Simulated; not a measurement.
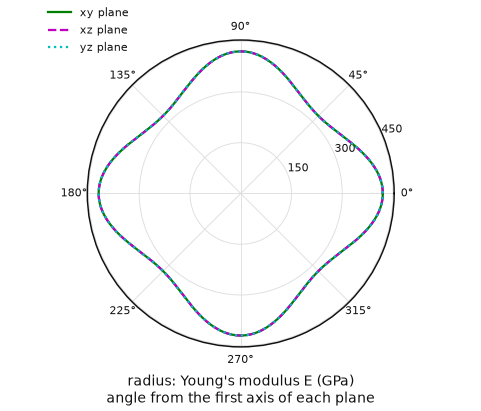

The figure shows the Young's modulus as a function of direction in the xy, xz and yz planes.

Calculation: elastic stress-strain coefficients at zero temperature from small strains of the given cell, Voigt order xx yy zz yz xz xy, Cartesian axes of the cell vectors; plane waves with PAW datasets, Γ-centred k mesh. Level: PBEsol, no spin polarisation.

Question: For which of these solids was it computed?
A. Mo, Im-3m (No. 229), 15.1 Å³/atom, ions relaxed
B. ZnS, F-43m (No. 216), 18.5 Å³/atom, ions relaxed
C. AlCu₃, P6_3/mmc (No. 194), 12.0 Å³/atom, ions clamped

Answer: A, Mo: E along x, y, z: 420, 420, 420 GPa. The others give: ZnS, E along x, y, z: 56.9, 56.9, 56.9 GPa; AlCu₃, E along x, y, z: 187, 187, 235 GPa.

For AlCu₃, limits of the calculation: metal sensitive to the k mesh.

For Mo, limits of the calculation: metal sensitive to the k mesh.

Timing: 3 timed runs behind this (PBEsol elastic-constant) took 31 s to 5.5 min of wall time each, on 1 to 2 threads of various AMD EPYC and Intel Xeon processors. The hosts were shared, and the program was a development build.
